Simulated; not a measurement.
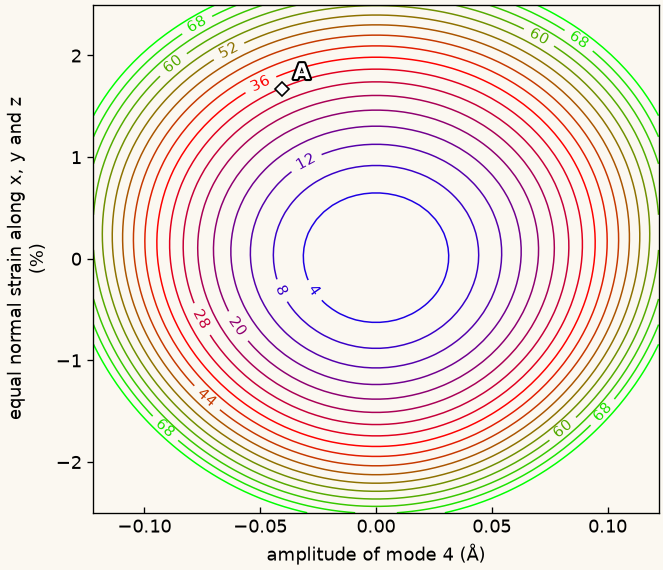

MgRh (Pm-3m, No. 221; 2 atoms in the cell). The energy is mapped over a normal mode and a strain (zone-centre modes of the 2-atom cell of this scan) (x, y and z along the cube axes). Coordinates scanned: (1) amplitude of mode 4 (271 cm⁻¹), largest displacement in the unstrained cell; (2) equal normal strain along x, y and z. Nothing is relaxed (the pattern is fixed in fractional coordinates). Grid: 7 × 7 points; 28 points were computed and 21 follow by symmetry. Points are written as (first, second). All energies are given in meV per cell relative to the lowest grid point. Level of theory: DFT PBE, scalar-relativistic, plane waves, PAW. Settings: cutoff 520 eV, k-mesh 14×14×14, gaussian smearing 0.15 eV, no spin polarisation.

Drawn: contour lines labelled in meV (none above 72), the point A. Between grid points the surface is interpolated.

Is A at rest? If not, where is it pushed?

Answer. A, at (−0.041 Å, 1.67 %), is not a stationary point. The computed force is 290 meV for each Å towards larger values of the first coordinate and 30 meV for each 1 % towards smaller values of the second coordinate.

The run behind this (2 atoms in its input) took 10 min of wall time on one thread of Arm Neoverse N1. Launch command: `dft run input.yaml --threads 1 --pin off --max-ram 2048MiB --backend cpu --events-out ev --progress --plain --runs-dir out`. The host was shared with other jobs. The program was a development build.
